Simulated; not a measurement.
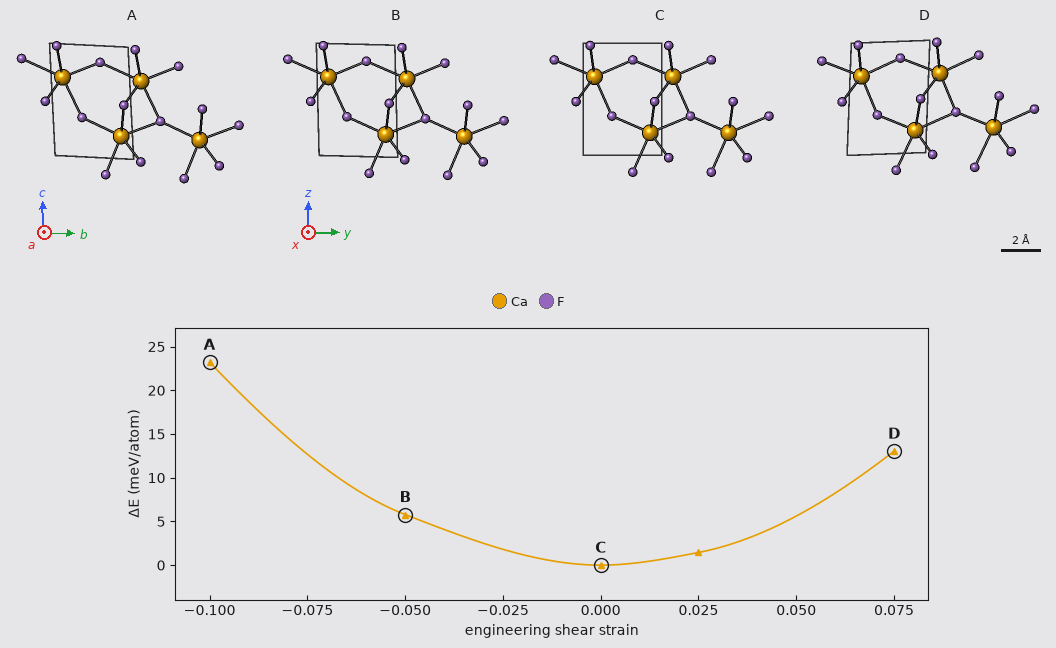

Energy scan for a crystal of CaF₂ (Pmc2_1), in which the cell is strained in shear in the yz plane, with the atoms kept at their fractional coordinates. x, y and z are the Cartesian axes of the input. The lettered frames are marked on the plot. A ball-and-stick model of the cell of the calculation, repeated 3 × 2 × 1 with one cell outlined, seen along the a axis.

The calculation used DFT r2SCAN, scalar-relativistic, plane waves, PAW. (plane-wave cutoff 500 eV; k-point mesh 8 × 6 × 4; occupations gaussian; smearing width 0.05 eV; no spin polarisation). Energies (free energies at the smearing named) are counted from the relaxed crystal.

**Describe the profile.**

Of the computed points the lowest is at the strain 0.00, 0.0 meV/atom. At the ends of the scan the energy is 23.2 meV/atom (−0.10) and 13.0 meV/atom (0.075). The distortion takes the space group from Pmc2_1 to Pm. At the strain −0.10 the cell of the drawing goes b 4.126 → 4.131 Å, c 5.895 → 5.902 Å, α 90.0° → 95.7°.

Time and hardware: 5 of the runs behind this (r2SCAN single point; inputs of 6 atoms) needed 25 to 40 s of wall time each (median 27 s), on one thread of Intel Xeon Platinum 8488C (Sapphire Rapids). The hosts were shared, so the times are rough. The program was a development build.
